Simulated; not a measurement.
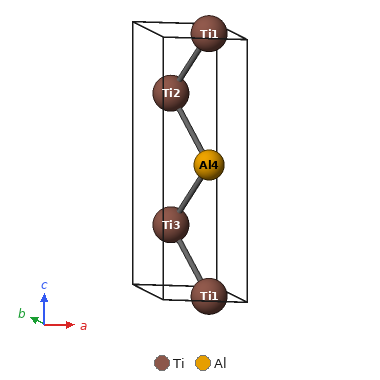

The system is Ti3Al (P-6m2, No. 187; 4 atoms in the cell); the picture shows the reference structure. The energy is mapped over volume and a fixed ferromagnetic moment. First axis: volume per atom. Second axis: total spin moment of the cell, held fixed. Nothing is relaxed (shape and fractional coordinates fixed). The grid has 5 × 7 points. Points are written as (first, second). Energies: meV/atom, counted from the lowest grid point. The moment is held fixed and parallel; antiferromagnetic orders weren't tried. All numbers below come from an electronic-structure code, DFT PBE, scalar-relativistic, plane waves, PAW. Settings: cutoff 520 eV, k-mesh 18×18×6 in the order of the run's cell vectors, gaussian smearing 0.15 eV.

Its coordinates:

```xyz
4
Lattice="2.9297 0.0000 0.0000 -1.4649 2.5372 0.0000 0.0000 0.0000 9.2315" Properties=species:S:1:pos:R:3 pbc="T T T"
Ti    1.4649    0.8457    0.0000
Ti    0.0000    1.6915    6.9279
Ti    0.0000    1.6915    2.3037
Al    1.4649    0.8457    4.6158
```

Range: volume per atom from 14.07 to 20.24 Å³; total spin moment of the cell, held fixed from 0.0 to 3.0 μB.

Question: What landscape does the calculation give?

Answer: The lowest grid point is at (17.16 Å³, 0.0 μB). It lies on the edge of the map, which is a mirror line here (the non-magnetic state). The highest grid point, (14.07 Å³, 3.0 μB), lies 422 meV/atom above the lowest.

```tsv
second ↓, first →	14.07	15.61	17.16	18.70	20.24
3.0	422	201	128	151	236
2.5	373	160	92	120	211
2.0	331	124	62	94	188
1.5	299	96	36	72	170
1.0	276	74	17	55	156
0.5	262	60	4	45	148
0.0	257	55	0	41	145
```

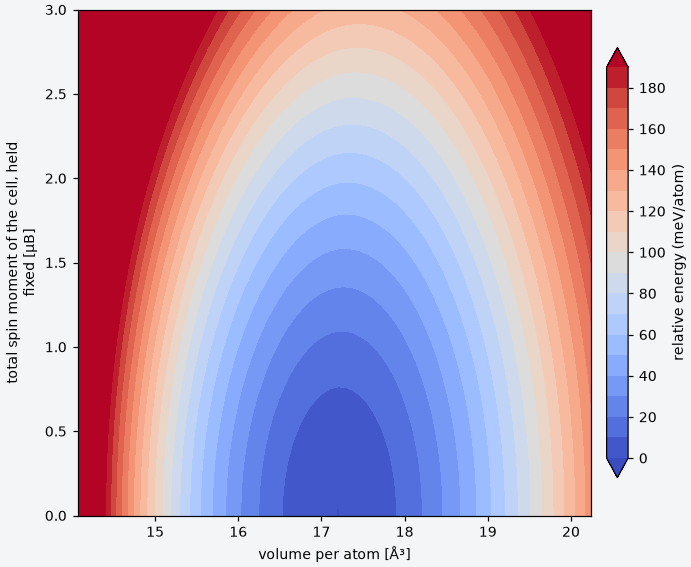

In the figure: filled contours, one colour for all values above the top of the scale. Between grid points the surface is interpolated.

Time for the 35 points that were run: 23 min on 4 threads of Intel(R) Xeon(R) Platinum 8259CL CPU @ 2.50GHz (Skylake/Cascade Lake), with other jobs on the host.

PAW datasets: the set soft_1.
